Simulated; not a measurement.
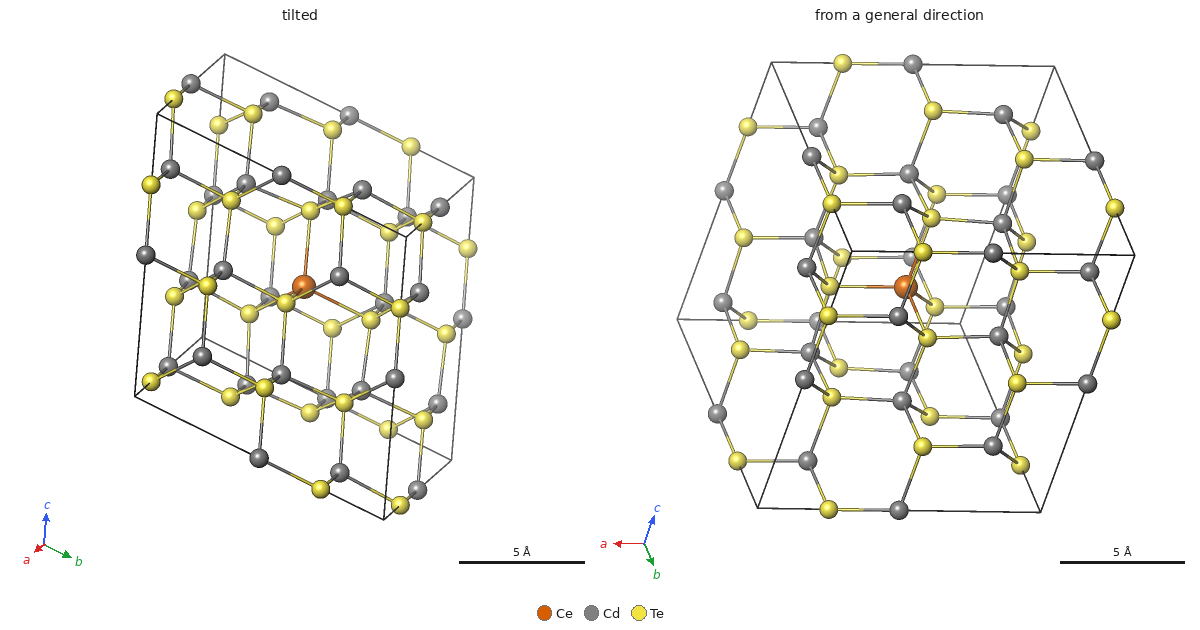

An orthographic ball-and-stick view of the structure, slightly off an axis and from a general direction. Thin lines show the supercell, with boundary atoms drawn in all their periodic places. The host is CdTe, in a cell of 32 sites, and the cell carries a charge of +1.

What defect is present?

Answer. Cerium on a cadmium site (a substitutional impurity). It is bonded to four Te in a tetrahedral arrangement at about 3.1 Å.

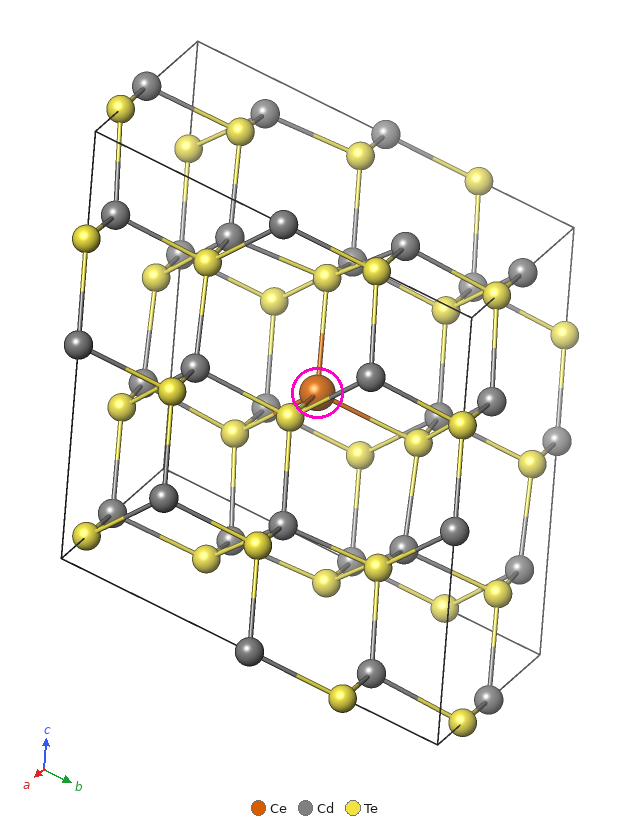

The same cell with a ring at the defect's site.

The atoms were relaxed in the host's cell with the program, DFT PBE+U, scalar-relativistic, plane waves, PAW.

The PBE+U relaxation behind this took 6.5 min of wall time on 8 threads of Intel Xeon at 2.5 GHz (Skylake/Cascade Lake). Shared machine; development build.
